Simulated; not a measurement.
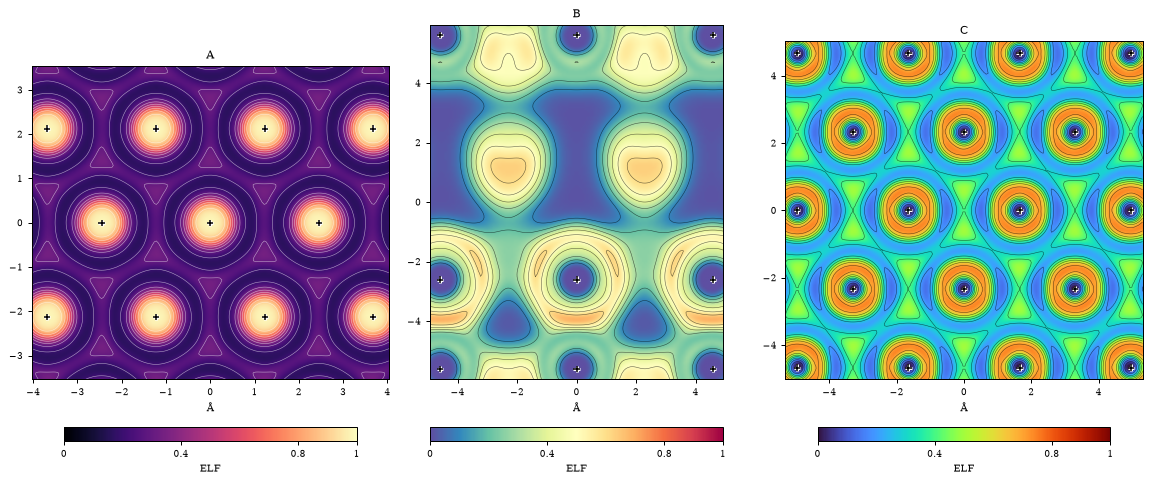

The ELF of 3 systems, each on a plane through atoms (crosses mark nuclei in the plane).

Level of theory: DFT PBEsol, scalar-relativistic, plane waves, PAW.

System 1: InSb, the (100) plane of the conventional cell. Space group R3m; changed on purpose from its base cell (all In atoms moved -0.200 Å, as atom 1 towards its neighbour atom 2 (Sb) at 2.805 A); not relaxed (largest force 1.0 eV/Å).

```
CELL_PARAMETERS angstrom
3.23910 0.00000 -3.23910
0.00000 -3.23910 3.23910
-6.47820 -6.47820 -6.47820
ATOMIC_POSITIONS crystal
In 0.00000 0.00000 0.98218
In 0.33333 0.66667 0.64884
In 0.66667 0.33333 0.31551
Sb 0.33333 0.66667 0.91667
Sb 0.66667 0.33333 0.58333
Sb 0.00000 0.00000 0.25000
```

System 2: Co, the (001) plane of the conventional cell. Space group P6₃/mmc; a cell that goes back to a database of computed crystals (as listed there, or changed since), not necessarily the ambient phase; spin-polarised.

System 3: Ta, the (101̄) plane of the conventional cell. Space group Im-3m; computed pressure about −4 GPa in this cell; computed without spin polarisation.

```
Ta
1.0
     3.30256    0.00000    0.00000
     0.00000    3.30256    0.00000
     0.00000    0.00000    3.30256
Ta
2
Direct
  0.00000 0.00000 0.00000
  0.50000 0.50000 0.50000
```

Q: Match each panel to its system.

A: Panel A is system 2, Co: the plane holds Co. Co–Co (2.46 Å): the ELF is about 0.25 at the midpoint: no localised pair shows between them. Panel B is system 1, InSb: the plane holds In and Sb. In–Sb (3.01 Å): the ELF peaks at about 0.70 between the atoms. Panel C is system 3, Ta: the plane holds Ta. Ta–Ta (2.86 Å): the ELF is about 0.30 at the midpoint.

Wall times: PBEsol single point (2 runs), 3.4 to 27 s each; PBEsol cell relaxation (4 atoms), 5.3 min. They ran on one thread of various Arm Neoverse and Intel Xeon processors. Launch command: `dft run input.yaml --threads 1 --pin off --max-ram 2560MiB --backend cpu --events-out ev --progress --plain --runs-dir out`. This isn't a like-for-like benchmark. The hosts were shared, and the program was a development build.
